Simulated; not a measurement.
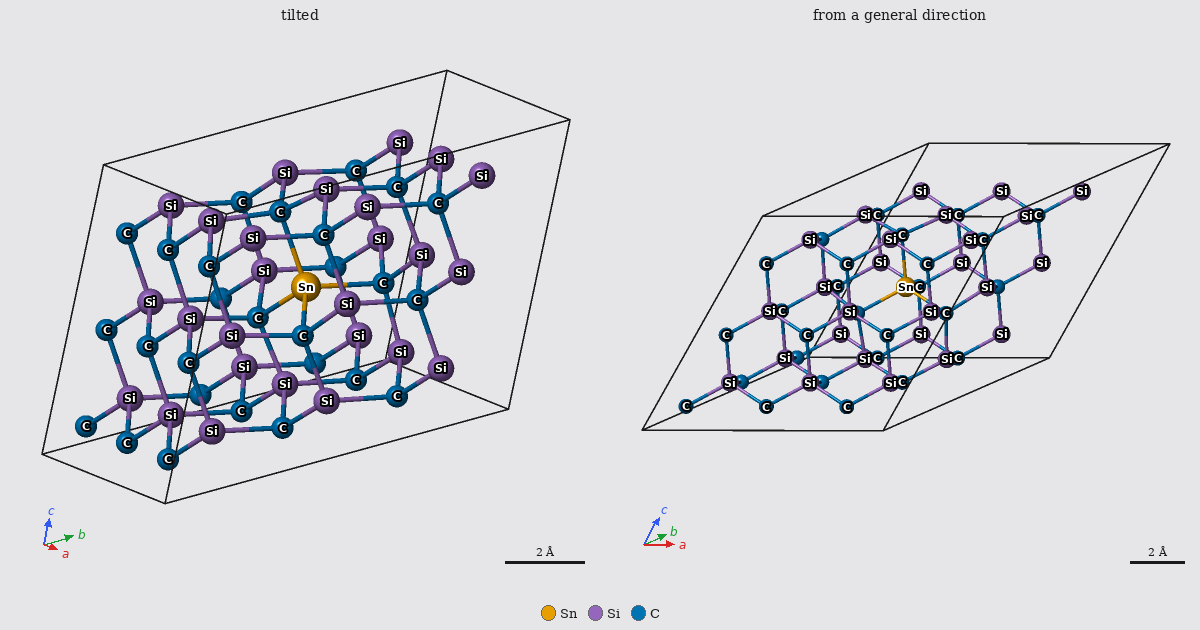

Shown here is a ball-and-stick view of the crystal, taken slightly off an axis and from a general direction. Thin lines show the supercell, with boundary atoms drawn in all their periodic places. The host is SiC, in a cell of 54 sites, and the cell is neutral.

Question: Where does the cell differ from the host, and how?

Answer: Tin on a silicon site (a substitutional impurity). It is bonded to four C in a tetrahedral arrangement at about 2.1 Å.

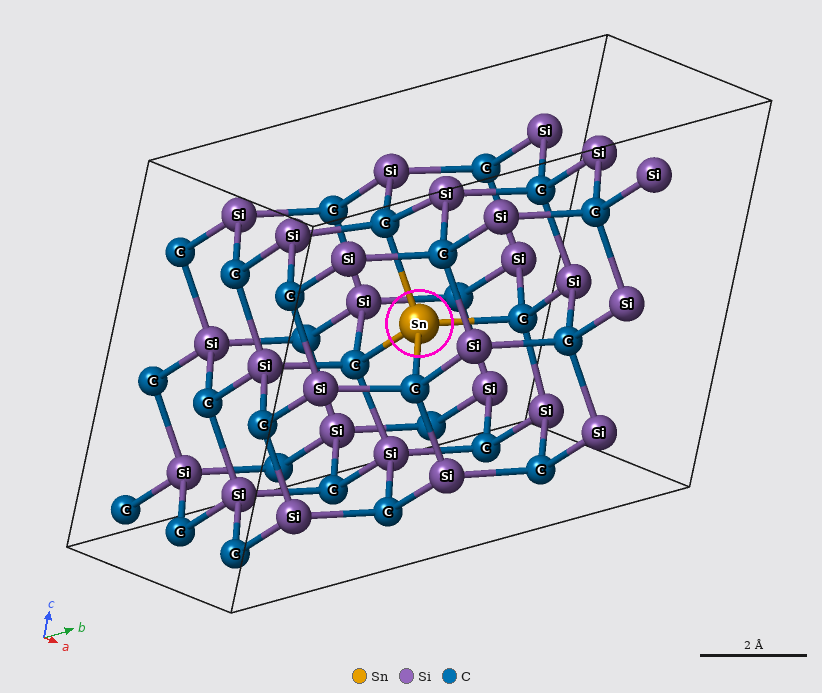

The same cell with a ring at the defect's site.

The atoms were relaxed in the host's cell with DFT PBE, scalar-relativistic, plane waves, PAW.

The PBE relaxation behind this (54 atoms in its input) needed 15 s of wall time on 8 threads of Arm Neoverse V2, with a peak memory of 1.8 GiB. The machine was shared with other jobs. The program was a development build.
